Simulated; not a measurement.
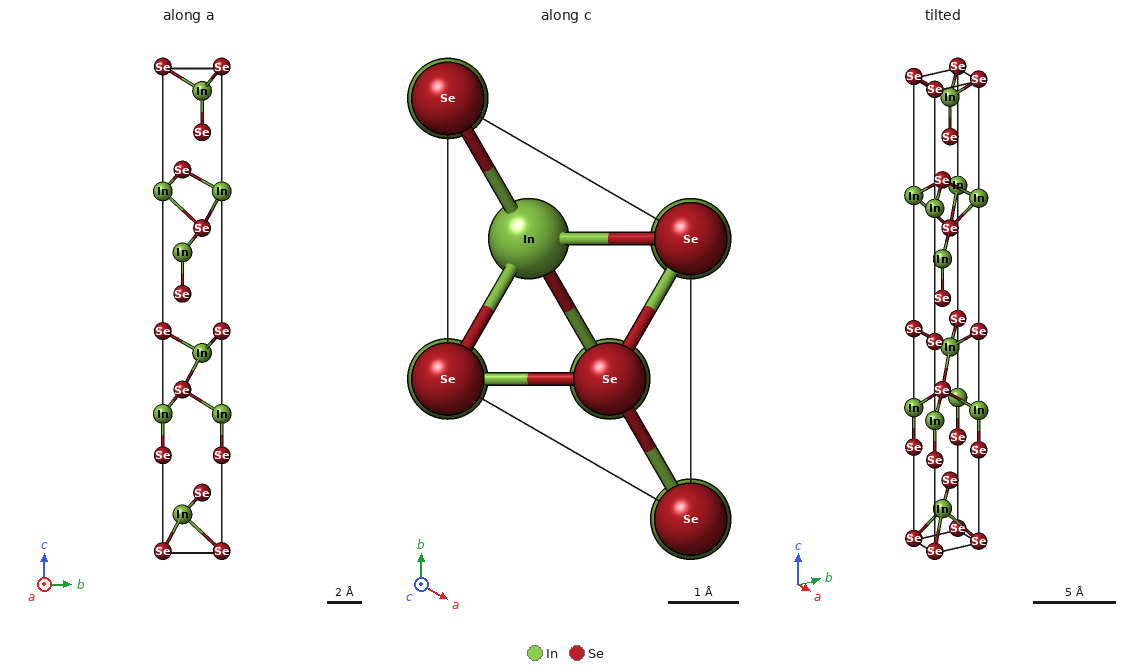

The crystal in a ball-and-stick representation, seen along the a axis, along the c axis and slightly off an axis. One conventional unit cell is framed, with atoms on its boundary repeated.

Q: Which compound is drawn?

A: In2Se3. The cell holds 6 In, 9 Se, counting shared atoms by their share.

Q: Which Bravais lattice does it have?

A: Rhombohedral (trigonal R) lattice; the crystal system is trigonal.

Q: State the space group and its number.

A: R3m (No. 160), with In on 3a, In on 3a, Se on 3a, Se on 3a and Se on 3a.

Q: Describe the connectivity.

A: The contacts within bonding distance build In2Se3 layers parallel to (001).

Starting structure: a structure as deposited in the Crystallography Open Database. A relaxation with the program, DFT PBE+D3(BJ), scalar-relativistic, plane waves, PAW gave the geometry drawn.

Time and hardware: a run of the PBE+D3(BJ) cell relaxation behind this (5 atoms in its input) took 13 min of wall time on one thread of Intel Xeon Platinum 8375C (Ice Lake). The host was shared, so the time is rough. The program was a development build.
